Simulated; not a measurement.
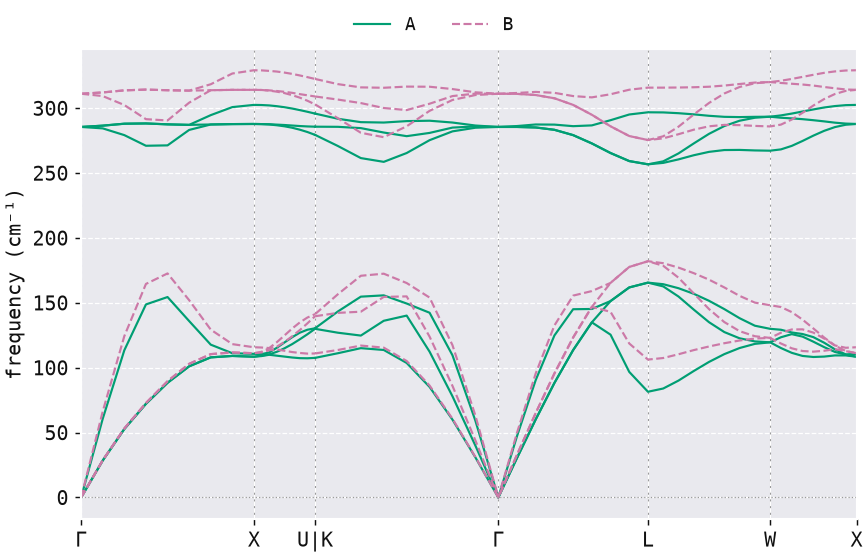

The figure compares two calculations of the phonon dispersion along Γ–X–U|K–Γ–L–W–X. The first is for ScS, space group Fm-3m (No. 225).

Starting cell:
```cif
data_structure
_symmetry_space_group_name_H-M 'P 1'
_symmetry_Int_Tables_number 1
_cell_length_a 3.6676
_cell_length_b 3.6676
_cell_length_c 3.6676
_cell_angle_alpha 60.000
_cell_angle_beta 60.000
_cell_angle_gamma 60.000
_cell_volume 34.88
loop_
_atom_site_label
_atom_site_type_symbol
_atom_site_fract_x
_atom_site_fract_y
_atom_site_fract_z
_atom_site_occupancy
Sc1 Sc 0.50000 0.50000 0.50000 1
S1 S 0.00000 0.00000 0.00000 1
```

Calculation: harmonic phonon frequencies at points of high symmetry, interpolated from the force constants of a q mesh with the long-range term in polar insulators, imaginary frequencies are negative; plane waves with PAW datasets, Γ-centred k mesh. Level: PBE, no spin polarisation.

wave cutoff 420 eV; k mesh 16×16×16; occupations Fermi–Dirac; smearing width 0.15 eV; volume relative to the relaxed cell 0.98; phonon method linear response; q mesh 4×4×4.

In the second, the cell is expanded by 4.1 % in volume, to 18.15 Å³/atom.

Which of A and B is the second calculation, and what did the change do?

Answer. A. The highest frequency on the path falls from 329.3 to 302.6 cm⁻¹ (−8.1 %) and the lowest frequency at U falls from 111.0 to 107.6 cm⁻¹ (−3.1 %). The shift of the highest frequency on the path amounts to a Grüneisen parameter of 2.11.

For both, limits of the calculation: metal sensitive to the k mesh; no spin polarisation, a magnetic state may lie lower.

Cost: two timed runs behind this (PBE phonon) took 15 min of wall time each, on 2 threads (processor not recorded). The program was a development build.
